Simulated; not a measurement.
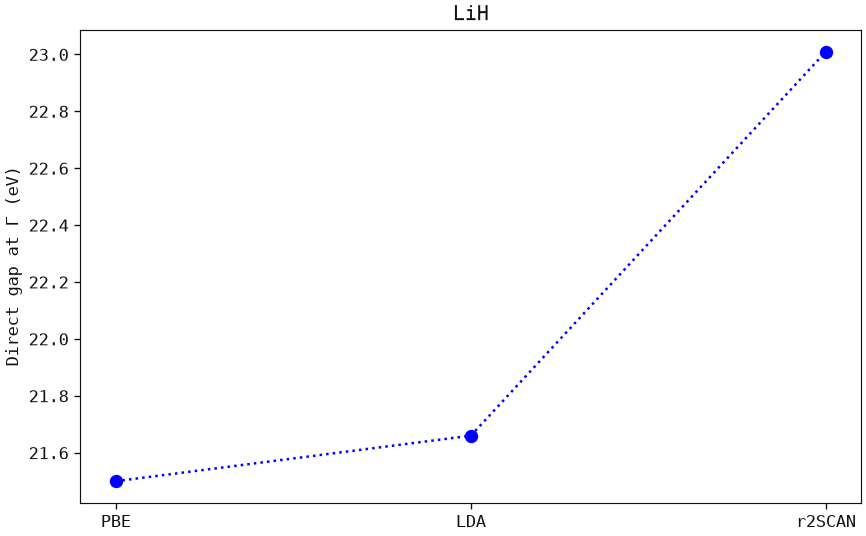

Direct gap at Γ, by several methods on one cell of rocksalt LiH, space group Fm-3m (No. 225), 2 atoms in the primitive cell, volume scaled by a factor 0.96; cubic a = 4.010 Å. All runs are without spin-orbit coupling and carry no moments. The smallest gap is indirect or lies off these points.

How do the methods rank at Γ?

From low to high: PBE 21.50, LDA 21.66, r2SCAN 23.01 eV.

| method | program | Γ (eV) |
| --- | --- | --- |
| PBE | LAPW | 21.50 |
| LDA | LAPW | 21.66 |
| r2SCAN | LAPW | 23.01 |

Settings. PBE: all-electron LAPW, 11×11×11 k mesh, Fermi-Dirac smearing of 0.03 eV. LDA: all-electron LAPW, 11×11×11 k mesh, Fermi-Dirac smearing of 0.03 eV. r2SCAN: all-electron LAPW, 11×11×11 k mesh, Fermi-Dirac smearing of 0.03 eV.

These are three of the 4 methods that were run on this cell. LDA, GGA and most meta-GGA functionals understate gaps. Over all k points computed the smallest gap is 3.18 eV in PBE, 2.82 eV in LDA and 3.83 eV in r2SCAN, and a mesh with an odd division can miss a smaller one.

Cost: 3 timed runs behind this (inputs of 2 atoms) needed 0.59 to 2.2 s of wall time each, on one thread of AMD EPYC 9R45 (Zen 5), where recorded. Some hosts were shared with other jobs. The program was a development build.
